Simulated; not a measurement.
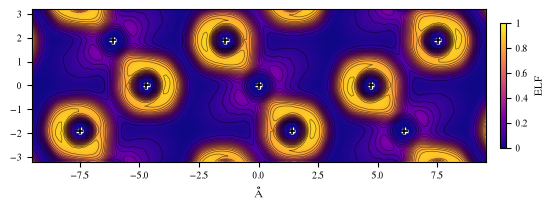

The electron localisation function on a plane through atoms (crosses mark nuclei in the plane).

Level of theory: DFT, PBE, plane waves, PAW.

Candidates:
A. BN, a = 3.62 Å, b = 3.62 Å, c = 3.62 Å, α = 90.00°, β = 90.00°, γ = 90.00°. Space group F-43m; started from the measured structure prototype, which need not be the ambient phase.
B. BeBr$_{2}$, a = 3.28 Å, b = 3.28 Å, c = 18.34 Å, α = 90.00°, β = 90.00°, γ = 120.00°. Space group R-3m; started from the CdCl2 (3R octahedral) bulk prototype, which need not be the ambient phase; changed on purpose from its base cell (biaxial xy strain -5.9%); computed pressure about 9 GPa in this cell.

**Which candidate gave the map?**

Candidate B: BeBr$_{2}$ on the (110) plane of the conventional cell, which holds Be and Br. Be–Br (2.36 Å): the ELF is about 0.85 at the midpoint.

Wall-clock times: PBE single point (3 atoms), 2.2 s on 4 threads; PBE relaxation (2 atoms), 4.2 s on 2 threads. They ran on Arm Neoverse N1. Each time covers all that its run computed. The hosts were shared with other jobs. The program was a development build.
